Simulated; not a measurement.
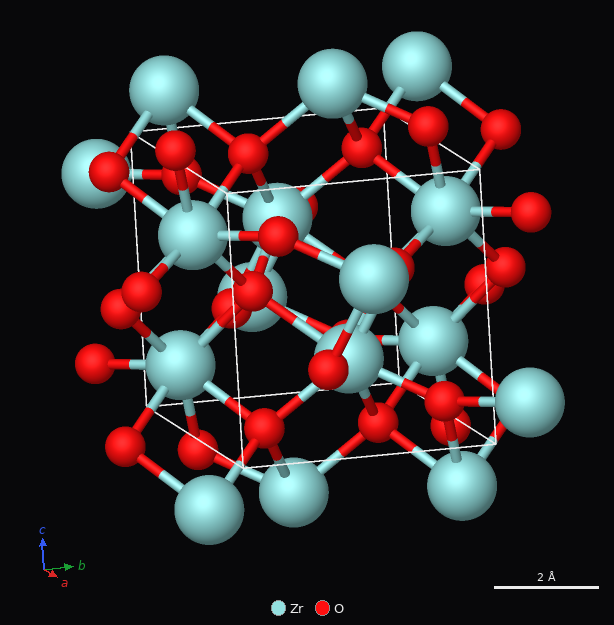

View slightly off an axis, drawn as a ball-and-stick model. One conventional unit cell is framed, with atoms on its boundary repeated. Atoms of adjacent cells appear where they bond to atoms in the box.

ZrO₂, space group P2_1/c (No. 14), a = 5.154 Å, b = 5.226 Å, c = 5.331 Å, α = 90.00°, β = 99.40°, γ = 90.00°. The cell started as a structure as deposited in the Crystallography Open Database. Earlier steps of the study may have refined or changed the cell and positions. The program was used for an electronic-structure calculation on it.

This one geometry was computed with an electronic-structure code (DFT, plane waves, PAW) at five levels of theory: PBE0, PBE with spin-orbit coupling, PBE, r2SCAN and HSE06. It was relaxed beforehand with r2SCAN.

Question: Which level gives the highest pressure at this volume, and what does that say about its equilibrium volume?

Answer: Highest: PBE with spin-orbit coupling (3.5 GPa) and PBE (3.5 GPa), which points to the largest equilibrium volume. Lowest, with the smallest volume: PBE0 (-2.4 GPa) and HSE06 (-2.5 GPa). Levels within 0.5 GPa of each other can't be told apart.

Question: How does the band gap change with the level of theory?

Answer: PBE: a gap of 3.66 eV, indirect; PBE with spin-orbit coupling: a gap of 3.66 eV, indirect; r2SCAN: a gap of 4.15 eV, indirect; HSE06: a gap of 5.21 eV, indirect; PBE0: a gap of 5.97 eV, indirect.

Question: Collect the results in a table.

Answer:
| level | cutoff (eV) | k-mesh of the run's cell | gap (eV) | pressure (GPa) |
| --- | --- | --- | --- | --- |
| PBE0 | 420 | 4×4×4 | 5.97 | -2.4 |
| PBE with spin-orbit coupling | 420 | 6×6×6 | 3.66 | 3.5 |
| PBE | 420 | 6×6×6 | 3.66 | 3.5 |
| r2SCAN | 500 | 6×6×6 | 4.15 | 0.0 |
| HSE06 | 420 | 4×4×4 | 5.21 | -2.5 |

Gaps are taken on the k-mesh or band path of each run.

Cost: 5 timed runs behind this (inputs of 12 atoms) took 18 s to 1.7 min of wall time each (median 48 s), on one NVIDIA H100 GPU, with 2 threads of AMD EPYC 7R13 (Zen 3). Of these: r2SCAN single point, 18 s; PBE band structure, 48 s; HSE06 single point, 1.7 min; PBE0 single point, 1.7 min. Each time covers all that its run computed. The hosts were shared, so the times are rough. The program was a development build.
